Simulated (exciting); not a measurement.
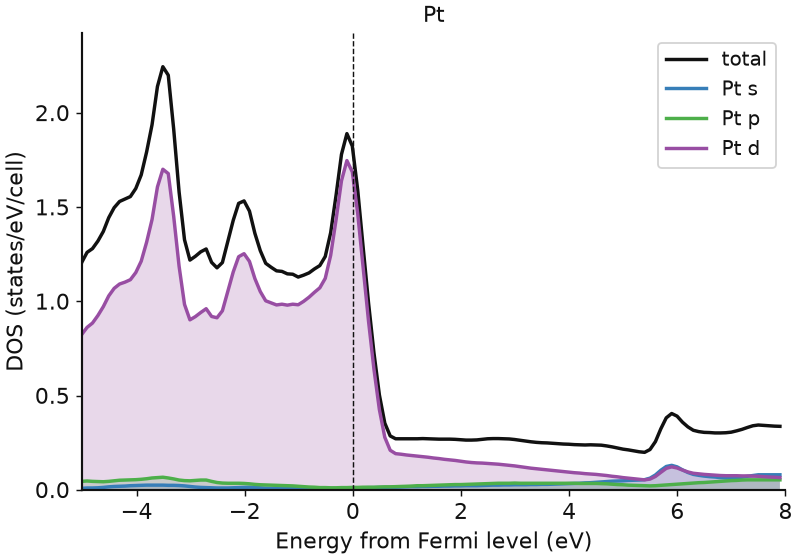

Density of states of fcc Pt, space group Fm-3m (No. 225), 1 atom in the primitive cell (cubic a = 3.922 Å). Method: revPBE, all-electron LAPW+lo, shipped species files, valence relativity iora*, no spin polarisation, no spin-orbit coupling, 12×12×12 k mesh, Fermi-Dirac smearing of 0.05 eV (exciting sodium). Energies are counted from the Fermi level. The partial curves are projected inside the muffin-tin spheres; the rest of the total lies in parts that aren't drawn and between the spheres.

It is a metal. The density of states at the Fermi level is about 1.7 per eV and cell (mean within 0.25 eV). By projected weight, the states within 0.3 eV of the Fermi level are Pt d almost alone (inside the spheres).

Spin-orbit coupling is left out, which matters for Pt.

Time and hardware: the revPBE band structure behind this took 57 s of wall time on one thread of Intel Xeon Platinum 8488C (Sapphire Rapids). The command was `OMP_NUM_THREADS=1 exciting_smp`. The host was shared with other jobs.
